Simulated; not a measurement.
**Run report: Al36As36H, geometry relaxation (part 5 of 5)**

The same run, continued: Al36As36H (defect cell, 73 atoms in the cell); DFT PBE, scalar-relativistic, plane waves, PAW, spin-polarised; cutoff 420 eV, 1×1×1 k-mesh, Gaussian smearing of 0.01 eV, collinear spins. The structure derives from a Materials Project entry. It belongs to a series of runs on one base structure; here: H interstitial, charge +0, atoms relaxed at the host's cell.

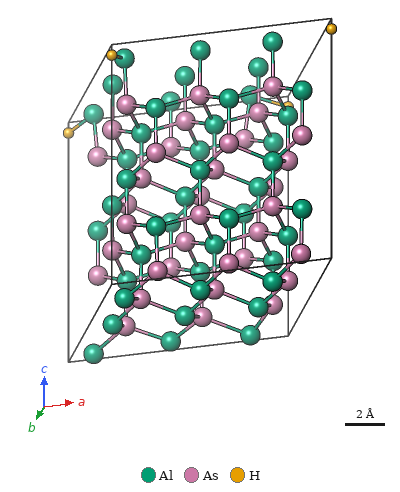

Fig. 1: The geometry at step 9 of the log (ball-and-stick view of the cell of the calculation, seen at an oblique angle).

The input:
```yaml
crystal:
  lattice:
    - [6.0624807897, -10.5005247477, 0.0]
    - [-12.1249615795, 0.0, 0.0]
    - [0.0, 0.0, -13.2823430307]
  atoms:
    - { symbol: Al, position: [0.4444444444, 0.5555555556, 0.4996524398] }
    - { symbol: Al, position: [0.4444444444, 0.5555555556, 0.9996524398] }
    - { symbol: Al, position: [0.1111111111, 0.5555555556, 0.4996524398] }
    - { symbol: Al, position: [0.1111111111, 0.5555555556, 0.9996524398] }
    - { symbol: Al, position: [0.7777777778, 0.5555555556, 0.4996524398] }
    - { symbol: Al, position: [0.7777777778, 0.5555555556, 0.9996524398] }
    - { symbol: Al, position: [0.4444444444, 0.2222222222, 0.4996524398] }
    - { symbol: Al, position: [0.4444444444, 0.2222222222, 0.9996524398] }
    - { symbol: Al, position: [0.1111111111, 0.2222222222, 0.4996524398] }
    - { symbol: Al, position: [0.1111111111, 0.2222222222, 0.9996524398], spin: 0.1 }
    - { symbol: Al, position: [0.7777777778, 0.2222222222, 0.4996524398] }
    - { symbol: Al, position: [0.7777777778, 0.2222222222, 0.9996524398] }
    - { symbol: Al, position: [0.4444444444, 0.8888888889, 0.4996524398] }
    - { symbol: Al, position: [0.4444444444, 0.8888888889, 0.9996524398] }
    - { symbol: Al, position: [0.1111111111, 0.8888888889, 0.4996524398] }
    - { symbol: Al, position: [0.1111111111, 0.8888888889, 0.9996524398], spin: 0.1 }
    - { symbol: Al, position: [0.7777777778, 0.8888888889, 0.4996524398] }
    - { symbol: Al, position: [0.7777777778, 0.8888888889, 0.9996524398], spin: 0.1 }
    - { symbol: Al, position: [0.5555555556, 0.4444444444, 0.2496524398] }
    - { symbol: Al, position: [0.5555555556, 0.4444444444, 0.7496524398] }
    - { symbol: Al, position: [0.2222222222, 0.4444444444, 0.2496524398] }
    - { symbol: Al, position: [0.2222222222, 0.4444444444, 0.7496524398] }
    - { symbol: Al, position: [0.8888888889, 0.4444444444, 0.2496524398] }
    - { symbol: Al, position: [0.8888888889, 0.4444444444, 0.7496524398] }
    - { symbol: Al, position: [0.5555555556, 0.1111111111, 0.2496524398] }
    - { symbol: Al, position: [0.5555555556, 0.1111111111, 0.7496524398] }
    - { symbol: Al, position: [0.2222222222, 0.1111111111, 0.2496524398] }
    - { symbol: Al, position: [0.2222222222, 0.1111111111, 0.7496524398] }
    - { symbol: Al, position: [0.8888888889, 0.1111111111, 0.2496524398] }
    - { symbol: Al, position: [0.8888888889, 0.1111111111, 0.7496524398] }
    - { symbol: Al, position: [0.5555555556, 0.7777777778, 0.2496524398] }
    - { symbol: Al, position: [0.5555555556, 0.7777777778, 0.7496524398] }
    - { symbol: Al, position: [0.2222222222, 0.7777777778, 0.2496524398] }
    - { symbol: Al, position: [0.2222222222, 0.7777777778, 0.7496524398] }
    - { symbol: Al, position: [0.8888888889, 0.7777777778, 0.2496524398] }
    - { symbol: Al, position: [0.8888888889, 0.7777777778, 0.7496524398] }
    - { symbol: As, position: [0.4444444444, 0.5555555556, 0.3123475602] }
    - { symbol: As, position: [0.4444444444, 0.5555555556, 0.8123475602] }
    - { symbol: As, position: [0.1111111111, 0.5555555556, 0.3123475602] }
    - { symbol: As, position: [0.1111111111, 0.5555555556, 0.8123475602] }
    - { symbol: As, position: [0.7777777778, 0.5555555556, 0.3123475602] }
    - { symbol: As, position: [0.7777777778, 0.5555555556, 0.8123475602] }
    - { symbol: As, position: [0.4444444444, 0.2222222222, 0.3123475602] }
    - { symbol: As, position: [0.4444444444, 0.2222222222, 0.8123475602] }
    - { symbol: As, position: [0.1111111111, 0.2222222222, 0.3123475602] }
    - { symbol: As, position: [0.1111111111, 0.2222222222, 0.8123475602], spin: 0.1 }
    - { symbol: As, position: [0.7777777778, 0.2222222222, 0.3123475602] }
    - { symbol: As, position: [0.7777777778, 0.2222222222, 0.8123475602] }
    - { symbol: As, position: [0.4444444444, 0.8888888889, 0.3123475602] }
    - { symbol: As, position: [0.4444444444, 0.8888888889, 0.8123475602] }
    - { symbol: As, position: [0.1111111111, 0.8888888889, 0.3123475602] }
    - { symbol: As, position: [0.1111111111, 0.8888888889, 0.8123475602], spin: 0.1 }
    - { symbol: As, position: [0.7777777778, 0.8888888889, 0.3123475602] }
    - { symbol: As, position: [0.7777777778, 0.8888888889, 0.8123475602], spin: 0.1 }
    - { symbol: As, position: [0.5555555556, 0.4444444444, 0.0623475602] }
    - { symbol: As, position: [0.5555555556, 0.4444444444, 0.5623475602] }
    - { symbol: As, position: [0.2222222222, 0.4444444444, 0.0623475602] }
    - { symbol: As, position: [0.2222222222, 0.4444444444, 0.5623475602] }
    - { symbol: As, position: [0.8888888889, 0.4444444444, 0.0623475602] }
    - { symbol: As, position: [0.8888888889, 0.4444444444, 0.5623475602] }
    - { symbol: As, position: [0.5555555556, 0.1111111111, 0.0623475602] }
    - { symbol: As, position: [0.5555555556, 0.1111111111, 0.5623475602] }
    - { symbol: As, position: [0.2222222222, 0.1111111111, 0.0623475602], spin: 0.1 }
    - { symbol: As, position: [0.2222222222, 0.1111111111, 0.5623475602] }
    - { symbol: As, position: [0.8888888889, 0.1111111111, 0.0623475602], spin: 0.1 }
    - { symbol: As, position: [0.8888888889, 0.1111111111, 0.5623475602] }
    - { symbol: As, position: [0.5555555556, 0.7777777778, 0.0623475602] }
    - { symbol: As, position: [0.5555555556, 0.7777777778, 0.5623475602] }
    - { symbol: As, position: [0.2222222222, 0.7777777778, 0.0623475602] }
    - { symbol: As, position: [0.2222222222, 0.7777777778, 0.5623475602] }
    - { symbol: As, position: [0.8888888889, 0.7777777778, 0.0623475602], spin: 0.1 }
    - { symbol: As, position: [0.8888888889, 0.7777777778, 0.5623475602] }
    - { symbol: H, position: [0.0, 0.0, 0.9107142857], spin: 0.1 }
  host:
    lattice:
      - [4.0416538598, 0.0, 0.0]
      - [-2.0208269299, 3.5001749159, 0.0]
      - [0.0, 0.0, 6.6411715153]
    atoms:
      - { symbol: Al, position: [0.3333333333, 0.6666666667, 0.0006951204] }
      - { symbol: Al, position: [0.6666666667, 0.3333333333, 0.5006951204] }
      - { symbol: As, position: [0.3333333333, 0.6666666667, 0.3753048796] }
      - { symbol: As, position: [0.6666666667, 0.3333333333, 0.8753048796] }
basis:
  ecutwfc: 420
  xc_grid: 2
kpoints:
  mp_grid: { grid: [1, 1, 1], shift: [0.0, 0.0, 0.0] }
hamiltonian:
  xc: pbe
scf:
  occupations: { method: gaussian, width: 0.01 }
output:
  forces: true
  stress: false
  eigenvalues: true
  populations: true
  charged_corrections:
    defect_position: [0.0, 0.0, 0.91071429]
    epsilon: [[11.2462, 0.0, 0.0], [0.0, 11.2462, 0.0], [0.0, 0.0, 12.0316]]
magnetization:
  spin_polarized: true
relax:
  adjacent_minimum: "off"
  f_tol: 0.025
  max_steps: 45
```

Launched with:
```bash
dft run input.yaml --threads 4 --pin off --max-ram 10240MiB --backend cpu --events-out ev --progress --plain --runs-dir out
```

Results in brief:

```json
{"quantity": "outcome", "value": "converged"}
{"quantity": "electrons treated", "value": "649"}
{"quantity": "free energy", "value": "−194212.4952 eV"}
{"quantity": "Fermi energy", "value": "6.199 eV"}
{"quantity": "gap on the k-point mesh", "value": "none (metallic)"}
{"quantity": "net moment of the cell", "value": "1.00 μB"}
{"quantity": "integrated absolute moment", "value": "1.08 μB"}
{"quantity": "final volume", "value": "1691.09 Å³"}
{"quantity": "largest force (length of the vector) at the end", "value": "0.004 eV/Å"}
{"quantity": "hardware", "value": "4 threads of Oxide Virtual Turin-like (Zen 5), 32 GiB of memory available, shared host"}
{"quantity": "wall time", "value": "5.2 min (CPU time 19 min)"}
{"quantity": "peak memory", "value": "3.7 GiB"}
```

Remarks:

The k-point mesh is coarse (a preliminary or cheap run), so energies and forces are approximate.
